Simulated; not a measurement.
Ti₂O

Input

```
crystal:
  lattice:
    - [2.9193980238, 0.0, 0.0]
    - [-1.4596990119, 2.5282728524, 0.0]
    - [0.0, 0.0, 4.713]
  atoms:
    - { symbol: Ti, position: [0.6666666667, 0.3333333333, 0.27874] }
    - { symbol: Ti, position: [0.3333333333, 0.6666666667, 0.72126] }
    - { symbol: O, position: [0.0, 0.0, 0.0] }
basis:
  ecutwfc: 420
kpoints:
  mp_grid: { grid: [18, 18, 10] }
hamiltonian:
  xc: pbe
scf:
  occupations: { method: gaussian, width: 0.1 }
output:
  forces: true
  stress: true
  eigenvalues: true
  populations: true
  write_density: true
  write_potential: true
  elf: true
  volumetric_format: npy
```

Command:

```sh
dft run input.yaml --threads 1 --pin off --max-ram 2560MiB --backend cpu --events-out ev --progress --plain --runs-dir out
```

Below, planes, directions and counts refer to the conventional cell (a = 2.92 Å, b = 2.92 Å, c = 4.71 Å, α = 90.00°, β = 90.00°, γ = 120.00°).

Space group P-3m1; not relaxed (largest force 1.1 eV/Å); computed pressure about 12 GPa in this cell; computed without spin polarisation.

Theory: DFT PBE, scalar-relativistic, plane waves, PAW.

The density is the valence pseudo-density of a PAW calculation; it isn't the true density close to the nuclei.

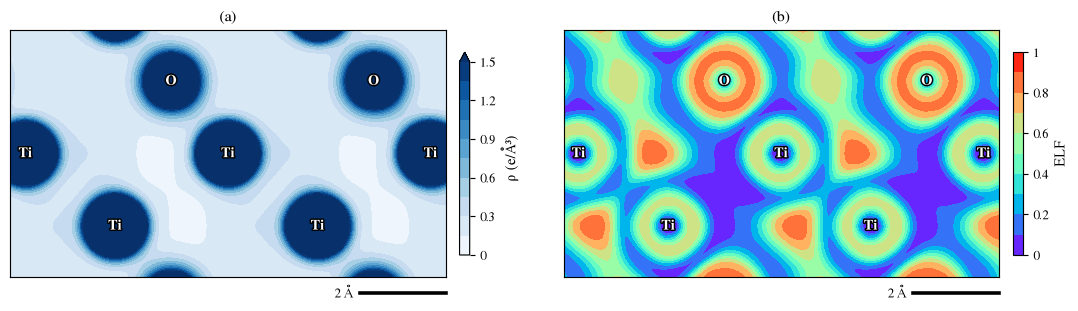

Figure 1. (a) valence pseudo-density; (b) ELF on the (110) plane of the conventional cell.

Question: Describe what can be read from this map.

Answer:
- Atoms in the plane: Ti and O.
- Ti–O (2.14 Å): the density is about 0.43 e/Å³ at the midpoint; the ELF peaks at about 0.80 in the valence shell of O, 0.6 Å from its nucleus, and is about 0.10 at the midpoint; no shared electron pair shows on this line.
- Ti–Ti (2.68 Å): ρ at the midpoint is about 0.27 e/Å³; the ELF is about 0.25 at the midpoint (no localised pair shows between them).
- Between the atoms the lowest density in this plane is 0.11 e/Å³.
- The ELF has a maximum of about 0.85 in the space between the atoms, 1.7 Å from four Ti atoms, on no atom or two-centre bond.
- The features right at Ti lie inside the PAW spheres, where the map follows smoothed inner orbitals and isn't to be read closely.

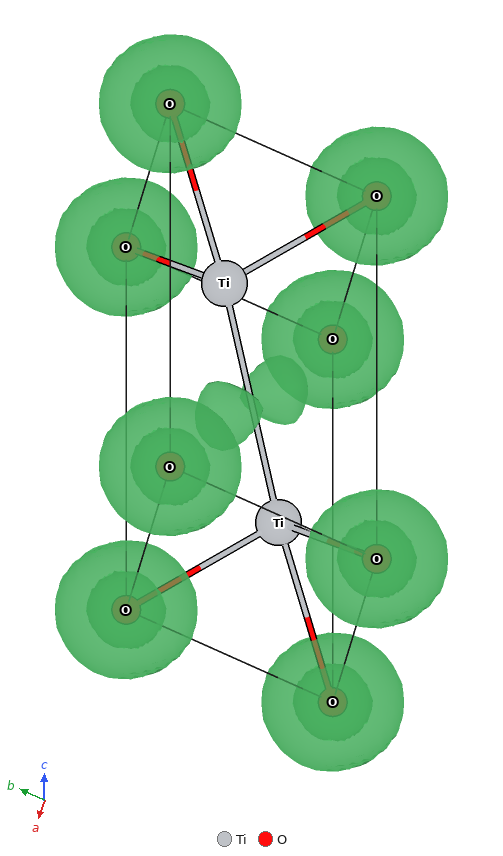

Figure 2. Isosurface of the ELF at 0.75 (green), seen at an oblique angle. Only the valence region is drawn (cores and ρ < 0.01 e/Å³ removed). Sticks mark near contacts.

Question: Where are the electrons localised?

Answer: The ELF exceeds this value in one region wrapped around O (its valence shell) and two pockets between the atoms, centred on no nucleus (multi-centre or interstitial), counted in one cell of 3 atoms. Any copies at cell faces, edges or corners count once.

Question: Metal or insulator at this level of theory?

Answer: It has no gap at the Fermi level in this calculation; for some compounds with open d or f shells that is a failure of the functional, or of the magnetic order tried, and not a property.

Cost: a run of the PBE single point behind this (3 atoms in its input) needed 15 s of wall time on one thread of Arm Neoverse V1, with a peak memory of 0.44 GiB. The host was shared, so the time is rough. The program was a development build.
